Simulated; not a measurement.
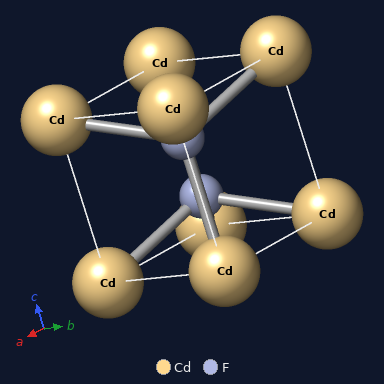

System: CdF₂, space group Fm-3m (No. 225). The picture shows the cell.

Input file:
```
crystal:
  lattice:
    - [0.0, 2.694, 2.694]
    - [2.694, 0.0, 2.694]
    - [2.694, 2.694, 0.0]
  atoms:
    - { symbol: Cd, position: [0.0, 0.0, 0.0] }
    - { symbol: F, position: [0.75, 0.75, 0.75] }
    - { symbol: F, position: [0.25, 0.25, 0.25] }
hamiltonian:
  xc: pbe
  pseudopotentials: { kind: paw }
kpoints:
  mp_grid: { grid: [7, 7, 7] }
scf:
  occupations: { method: fixed }
phonons:
  method: dfpt
  dielectric: true
  rigid_motions: translations
```

Launched with:
```bash
dft run input.yaml --threads 2 --pin off --max-ram 5632MiB --backend cpu --events-out ev --progress --plain --runs-dir out
```

Method: Born effective charges by linear response at the zone centre, in units of the proton charge, Cartesian axes of the given cell; plane-wave DFT, no spin polarisation. Level: PBE.

- k mesh: 7×7×7
- occupations: fixed
- potentials: built-in PAW
- wave cutoff: 420 eV
- density cutoff: 1680 eV
- program settings: xc grid level 2, xc grid task dfpt_response

What does the calculation give for the mean Born effective charge of each atom? The cases: Cd; F 1; F 2.

The largest in size is that of Cd, 2.47 e, and the charges add up to 0.00 e. The charges are isotropic.

```csv
atom,mean Born effective charge (e)
Cd,2.469
F 1,-1.234
F 2,-1.234
```

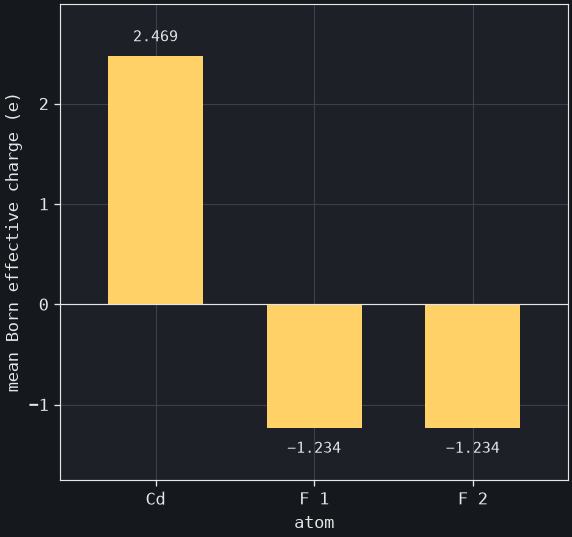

Cost: the PBE phonon run behind this took 7.9 s (wall time) on 2 threads of Intel Xeon Platinum 8488C (Sapphire Rapids), with a peak memory of 0.58 GiB. The host was shared with other jobs. The program was a development build.
